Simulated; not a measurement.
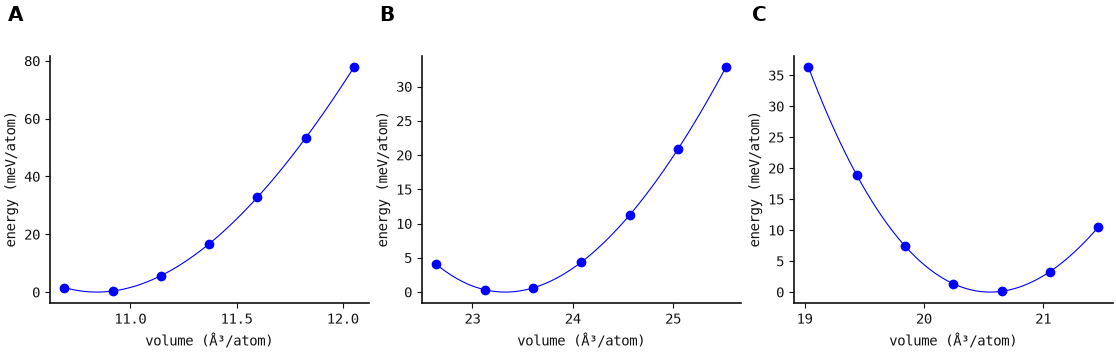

Each panel shows the energy against volume for one of these solids: AlP, F-43m (No. 216); GaSb, Immm (No. 71); SnO₂, Fm-3m (No. 225).

Method: plane-wave DFT, no spin polarisation; energies at scaled volumes of the given cell, shape and fractions fixed, counted from the fit's minimum, third-order Birch-Murnaghan fit. Level: r2SCAN.

Q: Match the panels to the solids.

A: A is SnO₂ (energy from 0.36 meV/atom to 77.92 meV/atom, V0 10.84 Å³/atom, B0 228 GPa); B is GaSb (energy from 0.35 meV/atom to 32.88 meV/atom, V0 23.33 Å³/atom, B0 60.6 GPa); C is AlP (energy from 0.12 meV/atom to 36.36 meV/atom, V0 20.56 Å³/atom, B0 90.5 GPa).

For GaSb, limits of the calculation: the atomic fractions, and in a volume scan the shape, are frozen while scaling, which makes layered, chain and framework solids too stiff.

Cost: 3 timed runs behind this (r2SCAN equation of state; inputs of 2 to 3 atoms) took 16 to 22 s of wall time each, on 1 to 2 threads of various AMD EPYC and Intel Xeon processors. The hosts were shared with other jobs. The program was a development build.
